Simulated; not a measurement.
System: Mo, space group Im-3m (No. 229).

Structure:
```
CELL_PARAMETERS angstrom
-1.57100 1.57100 1.57100
1.57100 -1.57100 1.57100
1.57100 1.57100 -1.57100
ATOMIC_POSITIONS crystal
Mo 0.00000 0.00000 0.00000
```

Method: biaxial strain in the xy plane and strain along z of a crystal, fractional coordinates fixed, by plane-wave density functional theory with PAW datasets, free energies less that of the undisturbed cell. Level: r2SCAN, no spin polarisation.

wave cutoff 500 eV; k mesh 22×22×22; occupations Gaussian; smearing width 0.15 eV; k shift (0, 0, 0) (mesh steps); start as given.

Predict the map of the energy change over strain zz and strain xx = yy. The grid: strain zz −0.08, −0.04, 0, 0.04, 0.08 ; strain xx = yy −0.08, −0.04, 0, 0.04, 0.08.

At the origin the energy is lower than all eight neighbouring grid points, so a minimum lies at or close to the given structure. The energy change is least, 0 meV/atom, at strain zz of 0 and strain xx = yy of 0, and largest, 1056 meV/atom, at strain zz of −0.08 and strain xx = yy of −0.08. Near the origin the softest direction lies along strain zz, turned by about 19° so that strain xx = yy takes the opposite sign; the curvature across the valley is 3.8 times that along it.

Energy change (meV/atom); rows strain xx = yy, columns strain zz:
|  | −0.08 | −0.04 | 0 | 0.04 | 0.08 |
| --- | --- | --- | --- | --- | --- |
| −0.08 | 1056 | 740 | 543 | 435 | 390 |
| −0.04 | 472 | 247 | 133 | 103 | 137 |
| 0 | 201 | 51 | 0 | 27 | 114 |
| 0.04 | 161 | 77 | 76 | 145 | 269 |
| 0.08 | 279 | 261 | 304 | 406 | 556 |

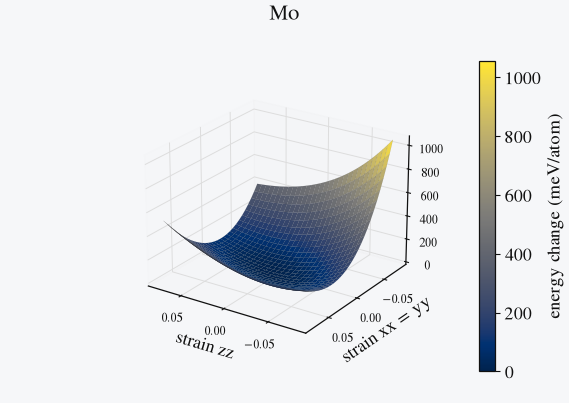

Caveats: reference crystal is not relaxed.

Cost: 25 of the runs behind this (r2SCAN single point) needed 5.2 to 29 s of wall time each (median 18 s), on one thread of Arm Neoverse V1. Launch command: `dft run input.yaml --threads 1 --pin off --max-ram 2560MiB --backend cpu --events-out ev --progress --plain --runs-dir out`. The hosts were shared, so the times are rough. The program was a development build.
